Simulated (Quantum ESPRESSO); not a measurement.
Geometry relaxation of Cu (part 2 of 2)

Cu (P-1, 2 atoms in the cell); Kohn-Sham DFT of a periodic cell, PBE with D2, GBRV 1.5 PBE, no spin polarisation (Quantum ESPRESSO 7.5); cutoff 612.26 eV, 6×6×6 k-mesh, cold smearing of 0.1 eV. The structure derives from a Materials Project entry.

Geometry of the input (Å; fractional positions):
```
1.2185  -3.9764  0.0000
1.2185  3.9764  0.0000
0.0000  0.0000  2.4755
Cu 0.1620  0.9026  0.3975
Cu 0.8380  0.0974  0.6025
```

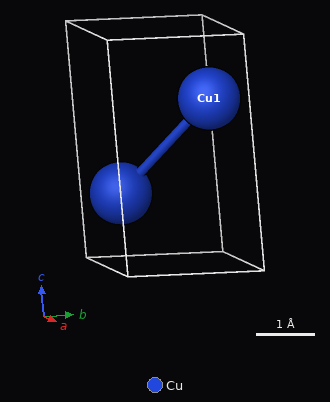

The geometry at step 7 of the log (ball-and-stick view of the reduced cell, seen slightly off an axis; atoms are numbered from 1 in the order of the input).

What the program printed, continued
```
     new trust radius        =       0.0013693156 bohr
     new conv_thr            =            4.0E-12 Ry

ATOMIC_POSITIONS (crystal)
Cu               0.1352916111        0.8702363069        0.2496392302
Cu               0.8647083889        0.1297636931        0.7503607698

     NEW-OLD atomic charge density approx. for the potential

     Self-consistent Calculation

     iteration #  1     ecut=    45.00 Ry     beta= 0.50
     Davidson diagonalization with overlap
     ethr =  1.00E-06,  avg # of iterations =  3.0

     Threshold (ethr) on eigenvalues was too large:
     Diagonalizing with lowered threshold

     Davidson diagonalization with overlap
     ethr =  1.37E-09,  avg # of iterations =  4.7

     total energy              =    -807.60856368 Ry
     estimated scf accuracy    <       0.00000074 Ry

     iteration #  2     ecut=    45.00 Ry     beta= 0.50
     Davidson diagonalization with overlap
     ethr =  1.95E-09,  avg # of iterations =  1.0

     total energy              =    -807.60856352 Ry
     estimated scf accuracy    <       0.00000032 Ry

     iteration #  3     ecut=    45.00 Ry     beta= 0.50
     Davidson diagonalization with overlap
     ethr =  8.37E-10,  avg # of iterations =  2.0

     total energy              =    -807.60856357 Ry
     estimated scf accuracy    <          6.7E-09 Ry

     iteration #  4     ecut=    45.00 Ry     beta= 0.50
     Davidson diagonalization with overlap
     ethr =  1.76E-11,  avg # of iterations =  2.0

     total energy              =    -807.60856357 Ry
     estimated scf accuracy    <          1.7E-09 Ry

     iteration #  5     ecut=    45.00 Ry     beta= 0.50
     Davidson diagonalization with overlap
     ethr =  4.53E-12,  avg # of iterations =  1.9

     total energy              =    -807.60856357 Ry
     estimated scf accuracy    <          6.7E-10 Ry

     iteration #  6     ecut=    45.00 Ry     beta= 0.50
     Davidson diagonalization with overlap
     ethr =  1.75E-12,  avg # of iterations =  1.2

     total energy              =    -807.60856357 Ry
     estimated scf accuracy    <          1.4E-10 Ry

     iteration #  7     ecut=    45.00 Ry     beta= 0.50
     Davidson diagonalization with overlap
     ethr =  3.71E-13,  avg # of iterations =  2.0

     total energy              =    -807.60856357 Ry
     estimated scf accuracy    <          3.1E-11 Ry

     iteration #  8     ecut=    45.00 Ry     beta= 0.50
     Davidson diagonalization with overlap
     ethr =  1.00E-13,  avg # of iterations =  1.0

     total energy              =    -807.60856357 Ry
     estimated scf accuracy    <          8.3E-12 Ry

     iteration #  9     ecut=    45.00 Ry     beta= 0.50
     Davidson diagonalization with overlap
     ethr =  1.00E-13,  avg # of iterations =  1.0

     End of self-consistent calculation

     Number of k-points >= 100: set verbosity='high' to print the bands.

     the Fermi energy is    15.9064 ev

!    total energy              =    -807.60856357 Ry
     estimated scf accuracy    <          2.6E-12 Ry
     smearing contrib. (-TS)   =      -0.00003539 Ry
     internal energy E=F+TS    =    -807.60852818 Ry

     The total energy is F=E-TS. E is the sum of the following terms:
     one-electron contribution =    -547.90654782 Ry
     hartree contribution      =     296.44970350 Ry
     xc contribution           =     -77.64074417 Ry
     ewald contribution        =    -478.44351915 Ry
     Dispersion Correction     =      -0.06742055 Ry

     convergence has been achieved in   9 iterations

     Forces acting on atoms (cartesian axes, Ry/au):

     atom    1 type  1   force =    -0.00039275    0.00017336    0.00021521
     atom    2 type  1   force =     0.00039275   -0.00017336   -0.00021521

     Total force =     0.000679     Total SCF correction =     0.000022
     Energy error            =      8.6E-07 Ry
     Gradient error          =      3.9E-04 Ry/Bohr

     bfgs converged in  15 scf cycles and  14 bfgs steps
     (criteria: energy <  1.0E-05 Ry, force <  4.0E-04 Ry/Bohr)

     End of BFGS Geometry Optimization

     Final energy             =    -807.6085635696 Ry

     File ./tmp/pwscf.bfgs deleted, as requested
Begin final coordinates

ATOMIC_POSITIONS (crystal)
Cu               0.1352916111        0.8702363069        0.2496392302
Cu               0.8647083889        0.1297636931        0.7503607698
End final coordinates

=------------------------------------------------------------------------------=
   JOB DONE.
=------------------------------------------------------------------------------=
```

Trajectory as extended XYZ (Å, eV, eV/Å), 15 frames, from step=0 to step=14
```
2
Lattice="1.2185 -3.9764 0.0000 1.2185 3.9764 0.0000 0.0000 0.0000 2.4755" Properties=species:S:1:pos:R:3:forces:R:3 step=0 energy=-10987.46935
Cu    1.2972    2.9448    0.9840   -0.1860  -0.7909  -1.1147
Cu    1.1397   -2.9448    1.4915    0.1860   0.7909   1.1147
2
Lattice="1.2185 -3.9764 0.0000 1.2185 3.9764 0.0000 0.0000 0.0000 2.4755" Properties=species:S:1:pos:R:3:forces:R:3 step=1 energy=-10987.53698
Cu    1.2934    2.9285    0.9611   -0.2355  -0.1364  -1.1158
Cu    1.1436   -2.9285    1.5144    0.2355   0.1364   1.1158
2
Lattice="1.2185 -3.9764 0.0000 1.2185 3.9764 0.0000 0.0000 0.0000 2.4755" Properties=species:S:1:pos:R:3:forces:R:3 step=2 energy=-10987.60485
Cu    1.2877    2.9187    0.9320   -0.2357   0.1834  -1.1448
Cu    1.1492   -2.9187    1.5435    0.2357  -0.1834   1.1448
2
Lattice="1.2185 -3.9764 0.0000 1.2185 3.9764 0.0000 0.0000 0.0000 2.4755" Properties=species:S:1:pos:R:3:forces:R:3 step=3 energy=-10987.70309
Cu    1.2793    2.9078    0.8872   -0.2102   0.4729  -1.1181
Cu    1.1576   -2.9078    1.5883    0.2102  -0.4729   1.1181
2
Lattice="1.2185 -3.9764 0.0000 1.2185 3.9764 0.0000 0.0000 0.0000 2.4755" Properties=species:S:1:pos:R:3:forces:R:3 step=4 energy=-10987.83732
Cu    1.2672    2.8950    0.8192   -0.1671   0.6875  -0.9778
Cu    1.1698   -2.8950    1.6563    0.1671  -0.6875   0.9778
2
Lattice="1.2185 -3.9764 0.0000 1.2185 3.9764 0.0000 0.0000 0.0000 2.4755" Properties=species:S:1:pos:R:3:forces:R:3 step=5 energy=-10987.98186
Cu    1.2495    2.8795    0.7164   -0.1002   0.8137  -0.5713
Cu    1.1874   -2.8795    1.7591    0.1002  -0.8137   0.5713
2
Lattice="1.2185 -3.9764 0.0000 1.2185 3.9764 0.0000 0.0000 0.0000 2.4755" Properties=species:S:1:pos:R:3:forces:R:3 step=6 energy=-10988.02556
Cu    1.2304    2.8696    0.6049   -0.0387   0.8862   0.0935
Cu    1.2066   -2.8696    1.8706    0.0387  -0.8862  -0.0935
2
Lattice="1.2185 -3.9764 0.0000 1.2185 3.9764 0.0000 0.0000 0.0000 2.4755" Properties=species:S:1:pos:R:3:forces:R:3 step=7 energy=-10988.04040
Cu    1.2341    2.8788    0.6314   -0.0458   0.7370  -0.0828
Cu    1.2028   -2.8788    1.8441    0.0458  -0.7370   0.0828
2
Lattice="1.2185 -3.9764 0.0000 1.2185 3.9764 0.0000 0.0000 0.0000 2.4755" Properties=species:S:1:pos:R:3:forces:R:3 step=8 energy=-10988.05718
Cu    1.2345    2.8949    0.6427   -0.0380   0.4703  -0.1517
Cu    1.2024   -2.8949    1.8328    0.0380  -0.4703   0.1517
2
Lattice="1.2185 -3.9764 0.0000 1.2185 3.9764 0.0000 0.0000 0.0000 2.4755" Properties=species:S:1:pos:R:3:forces:R:3 step=9 energy=-10988.07106
Cu    1.2314    2.9158    0.6377   -0.0217   0.1192  -0.1170
Cu    1.2056   -2.9158    1.8378    0.0217  -0.1192   0.1170
2
Lattice="1.2185 -3.9764 0.0000 1.2185 3.9764 0.0000 0.0000 0.0000 2.4755" Properties=species:S:1:pos:R:3:forces:R:3 step=10 energy=-10988.07399
Cu    1.2281    2.9233    0.6249   -0.0139  -0.0098  -0.0373
Cu    1.2088   -2.9233    1.8506    0.0139   0.0098   0.0373
2
Lattice="1.2185 -3.9764 0.0000 1.2185 3.9764 0.0000 0.0000 0.0000 2.4755" Properties=species:S:1:pos:R:3:forces:R:3 step=11 energy=-10988.07424
Cu    1.2268    2.9232    0.6192   -0.0120  -0.0089  -0.0023
Cu    1.2101   -2.9232    1.8562    0.0120   0.0089   0.0023
2
Lattice="1.2185 -3.9764 0.0000 1.2185 3.9764 0.0000 0.0000 0.0000 2.4755" Properties=species:S:1:pos:R:3:forces:R:3 step=12 energy=-10988.07426
Cu    1.2264    2.9228    0.6184   -0.0116  -0.0022   0.0026
Cu    1.2105   -2.9228    1.8570    0.0116   0.0022  -0.0026
2
Lattice="1.2185 -3.9764 0.0000 1.2185 3.9764 0.0000 0.0000 0.0000 2.4755" Properties=species:S:1:pos:R:3:forces:R:3 step=13 energy=-10988.07427
Cu    1.2259    2.9226    0.6181   -0.0109   0.0019   0.0046
Cu    1.2110   -2.9226    1.8574    0.0109  -0.0019  -0.0046
2
Lattice="1.2185 -3.9764 0.0000 1.2185 3.9764 0.0000 0.0000 0.0000 2.4755" Properties=species:S:1:pos:R:3:forces:R:3 step=14 energy=-10988.07428
Cu    1.2252    2.9224    0.6180   -0.0101   0.0045   0.0055
Cu    1.2117   -2.9224    1.8575    0.0101  -0.0045  -0.0055
```

Key numbers

```json
{"quantity": "outcome", "value": "converged"}
{"quantity": "space group (tolerance 0.01 Å)", "value": "P-1 (2) → P2₁/m (11)"}
{"quantity": "electrons treated", "value": "38"}
{"quantity": "free energy", "value": "−10988.0743 eV"}
{"quantity": "Fermi energy", "value": "15.906 eV"}
{"quantity": "gap on the k-point mesh", "value": "none (metallic)"}
{"quantity": "final volume", "value": "23.99 Å³"}
{"quantity": "largest force (length of the vector) at the end", "value": "0.012 eV/Å"}
{"quantity": "final cell", "value": "a = 4.159 Å, b = 4.159 Å, c = 2.475 Å, α = 90.00°, β = 90.00°, γ = 145.93°"}
{"quantity": "hardware", "value": "1 thread of Intel Xeon (Sapphire Rapids), 16 GiB of memory available, shared host"}
{"quantity": "wall time", "value": "9.1 min"}
{"quantity": "peak memory", "value": "0.14 GiB"}
```

Settings chosen away from the usual ones: mixing_mode set to TF; mixing_ndim set to 2. Points of doubt noted for this run: coarse mesh.
